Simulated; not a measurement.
# From AlGaN$_{2}$ to AlGa$_{5}$N$_{6}$

System: AlGaN$_{2}$ (12 atoms in the cell).
Method of run 1: DFT PBE, scalar-relativistic, plane waves, PAW, no spin polarisation.
System of run 2: AlGa$_{5}$N$_{6}$ (12 atoms in the cell).

On run 1: The structure derives from a Materials Project entry. On run 2: The structure derives from a Materials Project entry. It belongs to a series of runs on one base structure; here: superlattice of 1 and 5 planes along [1 1 0]. Text and figures count atoms from 1; the logs count them from 0 in places.

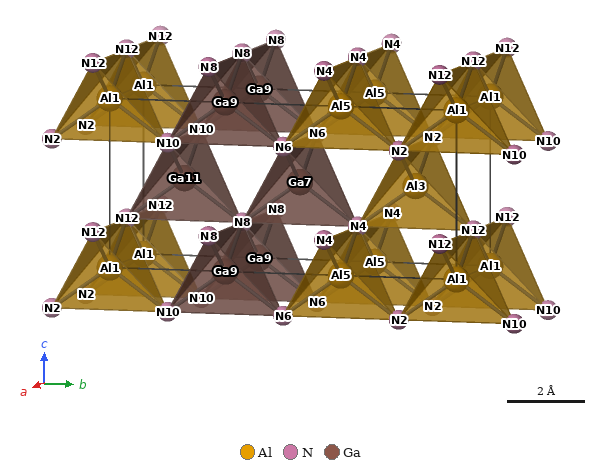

Figure 1. The structure as given in the input (polyhedral view of the cell of the calculation, set on other vectors, seen slightly off an axis; polyhedra are completed across the faces of the cell; atoms are numbered from 1 in the order of the input).

**Input, run 1**
```yaml
crystal:
  lattice:
    - [-3.1648526353, 0.0, 0.0]
    - [0.0, 4.4757775198, 0.0]
    - [0.0, 0.0, -9.494557906]
  atoms:
    - { symbol: Al, position: [0.0, 0.0, 0.0] }
    - { symbol: "N", position: [1.0, 0.25, 0.8333333333] }
    - { symbol: Al, position: [0.5, 0.5, 0.8333333333] }
    - { symbol: "N", position: [0.5, 0.75, 0.6666666667] }
    - { symbol: Al, position: [1.0, 0.0, 0.6666666667] }
    - { symbol: "N", position: [1.0, 0.25, 0.5] }
    - { symbol: Ga, position: [0.5, 0.5, 0.5] }
    - { symbol: "N", position: [0.5, 0.75, 0.3333333333] }
    - { symbol: Ga, position: [1.0, 0.0, 0.3333333333] }
    - { symbol: "N", position: [1.0, 0.25, 0.1666666667] }
    - { symbol: Ga, position: [0.5, 0.5, 0.1666666667] }
    - { symbol: "N", position: [0.5, 0.75, 1.0] }
basis:
  ecutwfc: 420
kpoints:
  mp_grid: { grid: [8, 6, 4] }
hamiltonian:
  xc: pbe
scf:
  occupations: { method: gaussian, width: 0.02 }
output:
  forces: true
  stress: true
  eigenvalues: true
  populations: true
relax:
  adjacent_minimum: "off"
  f_tol: 0.01
  max_steps: 45
  cell: { stress_tol: 0.05 }
```

Launched with:
```bash
dft run input.yaml --threads 4 --pin off --max-ram 12288MiB --backend cpu --events-out ev --progress --plain --runs-dir out
```

Hardware: 4 threads of Intel Xeon (Granite Rapids), 64 GiB of memory available, shared host.

**Output, shortened to warnings, some set-up lines, iterations and results (run 1)**
```
Basis set: ecut = 420 eV, 2623 PW (Γ), exchange–correlation on 48×60×128 points (8 copies of the dense FFT grid, shifted against one another)
Symmetry: 4 space group operations
k-points: 60 of 192 (time reversal used)
Initial density: superposition of atomic densities (neutral atoms: chi_scale 0, normalization atom), corrected by the library's trained network
[...]
SCF iter   1: F=—  HF=-15276.158689 eV  |F-HF|=—  |Δ(HF+E_count)|=         —  Δρ=1.26e-3  dr2=7.97e-3  ethr=1.77e-3  ⟨swp⟩=7.5  Hψ=12810  notcnv=0  defer=20
SCF iter   2: F=—  HF=-15276.157922 eV  |F-HF|=—  |Δ(HF+E_count)|=   7.67e-4  Δρ=7.58e-4  dr2=1.29e-3  ethr=1.02e-5  ⟨swp⟩=2.1  Hψ=6082  notcnv=0  defer=370
SCF iter   3: F=—  HF=-15276.157837 eV  |F-HF|=—  |Δ(HF+E_count)|=   8.45e-5  Δρ=3.35e-4  dr2=3.13e-4  ethr=1.66e-6  ⟨swp⟩=2.5  Hψ=4571  notcnv=0  defer=370
SCF iter   4: F=—  HF=-15276.157802 eV  |F-HF|=—  |Δ(HF+E_count)|=   3.56e-5  Δρ=1.12e-4  dr2=1.53e-5  ethr=4.01e-7  ⟨swp⟩=2.3  Hψ=3984  notcnv=0  defer=370
SCF iter   5: F=—  HF=-15276.157939 eV  |F-HF|=—  |Δ(HF+E_count)|=   1.38e-4  Δρ=6.13e-5  dr2=4.54e-6  ethr=1.97e-8  ⟨swp⟩=2.0  Hψ=5015  notcnv=0  defer=370
[... 33 lines ...]
SCF iter   6: F=-15276.303585 eV  HF=-15276.303585 eV  |F-HF|=5.46e-12  |Δ(HF+E_count)|=  1.82e-12  Δρ=2.54e-8  dr2=5.20e-13  ethr=1.00e-12  ⟨swp⟩=1.0  Hψ=3060  notcnv=0
SCF iter   7: F=-15276.303585 eV  HF=-15276.303585 eV  |F-HF|=7.28e-12  |Δ(HF+E_count)|=  3.64e-12  Δρ=7.60e-9  dr2=4.78e-14  ethr=1.00e-12  ⟨swp⟩=1.0  Hψ=3060  notcnv=0
SCF iter   8: F=-15276.303585 eV  HF=-15276.303585 eV  |F-HF|=3.64e-12  |Δ(HF+E_count)|=  1.82e-12  Δρ=3.89e-9  dr2=1.17e-14  ethr=1.00e-12  ⟨swp⟩=2.0  Hψ=6854  notcnv=0
SCF 5 converged in 8 iterations: F = -15276.303585 eV  dr2 = 1.17e-14
relax step   5: F+E_penalty+E_count = -15276.30358470 eV  Δ(F+E_penalty+E_count) = +4.489e-5 eV  max|allowed force component| = 7.445e-3 eV/Å  Δτ_max = 0.0000 Å  P = -0.010 …
basis re-selected at this cell: Δ(F+E_penalty+E_count) = +4.489e-5 eV, ΔP = -0.001 GPa vs the last step (what re-selecting the basis moved, of the pressure what is left beyond the Pulay correction that the steps carried, after the strain that the cell walked since its last selection, with what the …
SCF converged after 8 iterations
Free energy (F): -15276.303585 eV
Harris-Foulkes:  -15276.303585 eV  (|F-HF|=3.64e-12)
Internal energy: -15276.303585 eV  (E = F + TS)
E sigma→0 (E₀):  -15276.303585 eV
Fermi energy:    9.508100 eV
--- Per-component energies (eV) ---
  E_band       = -17.259335
  E_kinetic    = 1213.222544
  E_local      = -8819.938229  (includes V_loc(G=0)·N_el)
  E_nonlocal   = 1588.450202
  E_hartree    = 4052.964615
  E_xc         = -689.892470
  E_vxc        = -723.667518  (∫ρ·V_xc dr)
  E_paw        = -8145.809941  (= ΣΔE_a)
  E_vpaw       = -1381.255979  (= ΣTr[D̂ρ^β])
  E_aug_tail   = 0.000414  (compensation charges beyond the density's cutoff)
  E_ewald      = -4475.300720
  E_smearing   = -0.000000  (= −TS)
  E_closure    = -0.000000  (closes the sum)
  Σ components = -15276.303585   (vs F -15276.303585, Δ=0.00e0)
--- Forces (eV/Å), atoms counted from 1 ---
  atom   1  Al     0.00000000    -0.00239581    -0.00027232
  atom   2  N      0.00000000    -0.00249052     0.00000000
  atom   3  Al     0.00000000     0.00185370     0.00000000
  atom   4  N     -0.00000000    -0.00006172    -0.00391732
  atom   5  Al     0.00000000    -0.00239581     0.00027232
  atom   6  N      0.00000000     0.00021953     0.00084684
  atom   7  Ga     0.00000000     0.00001451     0.00673206
  atom   8  N      0.00000000    -0.00236084     0.00000000
  atom   9  Ga     0.00000000     0.00744479     0.00000000
  atom  10  N      0.00000000     0.00021953    -0.00084684
  atom  11  Ga     0.00000000     0.00001451    -0.00673206
  atom  12  N      0.00000000    -0.00006172     0.00391732
  max |Σ_I F_I| component: 1.46e-7 eV/Å
--- Stress (GPa, compression-positive) ---
       -0.028749       0.000000       0.000000
        0.000000      -0.015573       0.000000
        0.000000       0.000000       0.014662
  P = ⅓ Tr σ = -0.0099 GPa (-0.099 kbar)
--- Relaxed structure (4 steps of the walk, 4 accepted, 1 SCFs on fresh bases) ---
[...]
```

The input of run 2 differs as follows (lines with − go, lines with + come):
```diff
-    - [-3.1648526353, 0.0, 0.0]
-    - [0.0, 4.4757775198, 0.0]
-    - [0.0, 0.0, -9.494557906]
+    - [-3.1990781684, 0.0, 0.0]
+    - [0.0, 4.5241797328, 0.0]
+    - [0.0, 0.0, -9.5972345051]
-    - { symbol: Al, position: [0.5, 0.5, 0.8333333333] }
+    - { symbol: Ga, position: [0.5, 0.5, 0.8333333333] }
-    - { symbol: Al, position: [1.0, 0.0, 0.6666666667] }
+    - { symbol: Ga, position: [1.0, 0.0, 0.6666666667] }
-    - { symbol: "N", position: [0.5, 0.75, 1.0] }
+    - { symbol: "N", position: [0.5, 0.75, 0.0] }
```

How does run 2 compare with run 1?

The total energies belong to different systems, so their difference says nothing on which is more stable or more accurate. The gap on the mesh goes from 2.38 to 1.84 eV. The volume per atom goes from 11.20 to 11.57 Å³. The SCF takes 37 iterations over all geometry steps against 33. On the same kind of shared host run 2 took about 1.6 times as long.

**Output, shortened to warnings, some set-up lines, iterations and results (run 2)**
```
Basis set: ecut = 420 eV, 2721 PW (Γ), exchange–correlation on 48×64×144 points (8 copies of the dense FFT grid, shifted against one another)
Symmetry: 4 space group operations
k-points: 60 of 192 (time reversal used)
Initial density: superposition of atomic densities (neutral atoms: chi_scale 0, normalization atom), corrected by the library's trained network
[...]
SCF iter   1: F=—  HF=-21763.637147 eV  |F-HF|=—  |Δ(HF+E_count)|=         —  Δρ=8.37e-4  dr2=1.09e-3  ethr=1.77e-3  ⟨swp⟩=6.6  Hψ=13714  notcnv=0  defer=33
SCF iter   2: F=—  HF=-21763.637988 eV  |F-HF|=—  |Δ(HF+E_count)|=   8.41e-4  Δρ=4.95e-4  dr2=2.44e-4  ethr=1.11e-6  ⟨swp⟩=2.0  Hψ=7288  notcnv=0  defer=224
SCF iter   3: F=—  HF=-21763.638221 eV  |F-HF|=—  |Δ(HF+E_count)|=   2.33e-4  Δρ=1.93e-4  dr2=5.73e-5  ethr=2.49e-7  ⟨swp⟩=2.0  Hψ=5749  notcnv=0  defer=224
SCF iter   4: F=—  HF=-21763.638410 eV  |F-HF|=—  |Δ(HF+E_count)|=   1.89e-4  Δρ=6.62e-5  dr2=5.47e-6  ethr=5.85e-8  ⟨swp⟩=2.0  Hψ=6096  notcnv=0  defer=224
SCF iter   5: F=—  HF=-21763.638412 eV  |F-HF|=—  |Δ(HF+E_count)|=   1.60e-6  Δρ=3.62e-5  dr2=1.38e-6  ethr=5.58e-9  ⟨swp⟩=2.0  Hψ=5897  notcnv=0  defer=224
[... 39 lines ...]
SCF iter   6: F=-21763.730853 eV  HF=-21763.730853 eV  |F-HF|=0.00e0  |Δ(HF+E_count)|=  7.28e-12  Δρ=1.73e-8  dr2=4.39e-13  ethr=1.00e-12  ⟨swp⟩=1.0  Hψ=3660  notcnv=0
SCF iter   7: F=-21763.730853 eV  HF=-21763.730853 eV  |F-HF|=3.64e-12  |Δ(HF+E_count)|=  7.28e-12  Δρ=3.63e-9  dr2=1.64e-14  ethr=1.00e-12  ⟨swp⟩=1.0  Hψ=3660  notcnv=0
SCF iter   8: F=-21763.730853 eV  HF=-21763.730853 eV  |F-HF|=0.00e0  |Δ(HF+E_count)|=  7.28e-12  Δρ=1.77e-9  dr2=2.85e-15  ethr=1.00e-12  ⟨swp⟩=1.2  Hψ=7681  notcnv=0
SCF 6 converged in 8 iterations: F = -21763.730853 eV  dr2 = 2.85e-15
relax step   6: F+E_penalty+E_count = -21763.73085280 eV  Δ(F+E_penalty+E_count) = +1.047e-4 eV  max|allowed force component| = 2.923e-3 eV/Å  Δτ_max = 0.0000 Å  P = -0.002 …
basis re-selected at this cell: Δ(F+E_penalty+E_count) = +1.047e-4 eV, ΔP = -0.001 GPa vs the last step (what re-selecting the basis moved, of the pressure what is left beyond the Pulay correction that the steps carried, after the strain that the cell walked since its last selection, with what the …
SCF converged after 8 iterations
Free energy (F): -21763.730853 eV
Harris-Foulkes:  -21763.730853 eV  (|F-HF|=0.00e0)
Internal energy: -21763.730853 eV  (E = F + TS)
E sigma→0 (E₀):  -21763.730853 eV
Fermi energy:    9.846112 eV
--- Per-component energies (eV) ---
  E_band       = -59.237244
  E_kinetic    = 1388.424778
  E_local      = -10884.624735  (includes V_loc(G=0)·N_el)
  E_nonlocal   = 2426.473065
  E_hartree    = 4998.185502
  E_xc         = -743.570589
  E_vxc        = -775.653341  (∫ρ·V_xc dr)
  E_paw        = -11196.628371  (= ΣΔE_a)
  E_vpaw       = -2210.228177  (= ΣTr[D̂ρ^β])
  E_aug_tail   = 0.000165  (compensation charges beyond the density's cutoff)
  E_ewald      = -7751.990667
  E_smearing   = -0.000000  (= −TS)
  E_closure    = -0.000000  (closes the sum)
  Σ components = -21763.730853   (vs F -21763.730853, Δ=0.00e0)
--- Forces (eV/Å), atoms counted from 1 ---
  atom   1  Al     0.00000000    -0.00239828     0.00000000
  atom   2  N      0.00000000     0.00153180     0.00147188
  atom   3  Ga     0.00000000    -0.00292339     0.00090726
  atom   4  N     -0.00000000     0.00063072     0.00079095
  atom   5  Ga     0.00000000     0.00041909    -0.00078530
  atom   6  N      0.00000000     0.00053333     0.00000000
  atom   7  Ga    -0.00000000    -0.00033697    -0.00000000
  atom   8  N     -0.00000000     0.00063072    -0.00079095
  atom   9  Ga    -0.00000000     0.00041909     0.00078530
  atom  10  N      0.00000000     0.00153180    -0.00147188
  atom  11  Ga     0.00000000    -0.00292339    -0.00090726
  atom  12  N      0.00000000     0.00288558     0.00000000
  max |Σ_I F_I| component: 8.62e-8 eV/Å
--- Stress (GPa, compression-positive) ---
       -0.005897      -0.000000       0.000000
       -0.000000      -0.010777       0.000000
        0.000000       0.000000       0.012029
  P = ⅓ Tr σ = -0.0015 GPa (-0.015 kbar)
--- Relaxed structure (5 steps of the walk, 5 accepted, 1 SCFs on fresh bases) ---
[...]
```

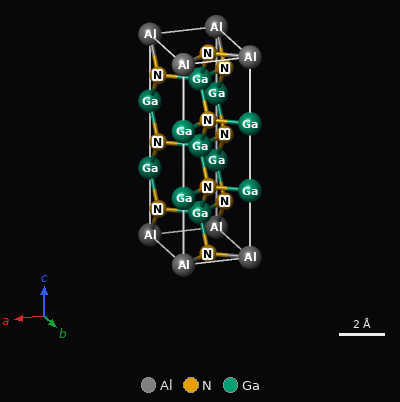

Figure 2. The input structure of run 2 (ball-and-stick view of the cell of the calculation, seen at an oblique angle).

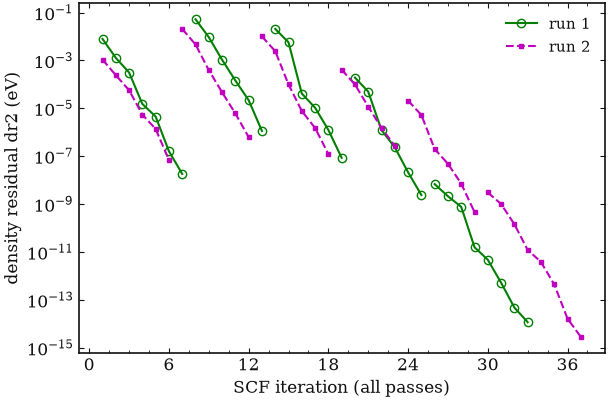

Figure 3. Convergence of the two runs: density residual dr2 against the SCF iteration. A break in a curve parts two SCF passes. Run 1 takes 33 iterations in all, and run 2 takes 37.

**The two runs side by side**

| quantity | run 1 | run 2 |
| --- | --- | --- |
| outcome | converged | converged |
| free energy per atom (eV) | −1273.0253 | −1813.6442 |
| gap on the mesh (eV) | 2.38 | 1.84 |
| pressure (GPa) | −0.01 | 0.00 |
| volume per atom (Å³) | 11.20 | 11.57 |
| largest force (eV/Å) | 0.007 | 0.003 |
| SCF iterations | 33 | 37 |
| irreducible k-points | 60 | 60 |
| wall time (shared host) | 25 s | 40 s |
